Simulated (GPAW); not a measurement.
This input was run:

```python
from ase import Atoms
from ase.dft.bandgap import bandgap
from ase.io import write
from ase.units import GPa
from gpaw import GPAW, PW

atoms = Atoms(['Ga', 'Al', 'N', 'N'],
              cell=[[3.1408770487, 0.0, 0.0],
                    [0.0, 3.1408770487, 0.0],
                    [0.0, 0.0, 4.42383794]],
              scaled_positions=[[0.0, 0.0, 0.0],
                                [0.5, 0.5, 0.5],
                                [0.0, 0.5, 0.26173519],
                                [0.5, 0.0, 0.73826481]],
              pbc=True)

calc = GPAW(mode=PW(800),
            xc='MGGA_X_R2SCAN+MGGA_C_R2SCAN',
            kpts={'size': (7, 7, 5), 'gamma': True},
            occupations={'name': 'fermi-dirac', 'width': 0.05},
            nbands=18,
            convergence={'density': 1e-05, 'energy': 1e-05},
            maxiter=150,
            txt='gpaw.txt')
atoms.calc = calc
energy = atoms.get_potential_energy()
forces = atoms.get_forces()
stress = atoms.get_stress()
calc.write('gs.gpw')
write('result.traj', atoms)
print(f'Energy: {energy:.6f} eV')
print('Forces (eV/A):')
print(forces.round(4))
print('Stress (GPa):', (stress / GPa).round(3))
print('Fermi level:', round(calc.get_fermi_level(), 4), 'eV')
print(f'Gap: {bandgap(calc)[0]:.4f} eV, direct: {bandgap(calc, direct=True)[0]:.4f} eV')

path = atoms.cell.bandpath('GXMGZRAZ,XR,MA', npoints=80, eps=1e-4)
bs_calc = calc.fixed_density(kpts=path, symmetry='off', nbands=29,
                             convergence={'bands': 'CBM+6.0', 'eigenstates': 1e-6}, txt='bands.txt')
bs = bs_calc.band_structure()
bs.write('bs.json')
print(f'Gap on the path: {bandgap(bs_calc)[0]:.4f} eV')
```

System: AlGaN$_{2}$, space group P-4m2 (No. 115), 4 atoms in the cell.

GPAW 26.7.0; r2SCAN, GPAW PAW data sets (gpaw-data 1.2.1), no spin polarisation, no spin-orbit coupling, 7×7×5 k mesh, 800 eV cutoff, Fermi-Dirac smearing of 0.05 eV.

What will the band structure look like? The path is Γ–X–M–Γ–Z–R–A–Z|X–R|M–A.

A wide-gap semiconductor or insulator. The gap along this path is 3.49 eV and direct: both edges lie at Γ. Two bands meet at the valence-band top at Γ: it is doubly degenerate (spin aside). The next level lies only 0.20 eV lower. The direct gaps are 6.18 eV at M, 3.49 eV at Γ and 10.05 eV at A.

The PAW data sets were made with another functional. LDA, GGA and most meta-GGA functionals understate gaps. The cell comes from a database of computed structures, and whether it is the stable form of this composition wasn't checked. The potentials hold the d shell of Ga in the core, which widens gaps.

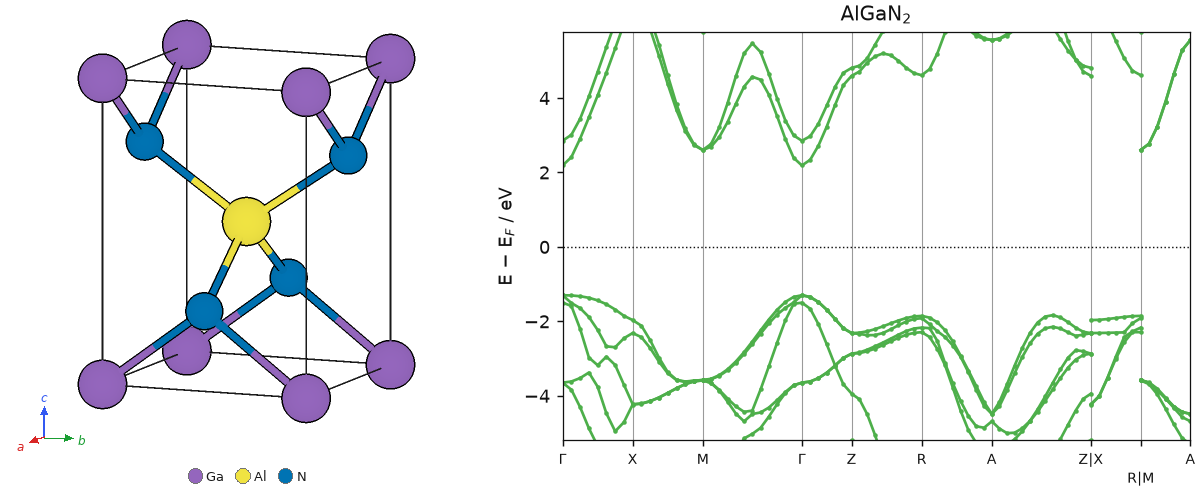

Band structure, beside the structure. Energies are counted from the Fermi level.

Cost: the r2SCAN band structure behind this (4 atoms in its input) took 3 min on one thread of Arm Neoverse V1. The host was shared with other jobs, which can slow a run.
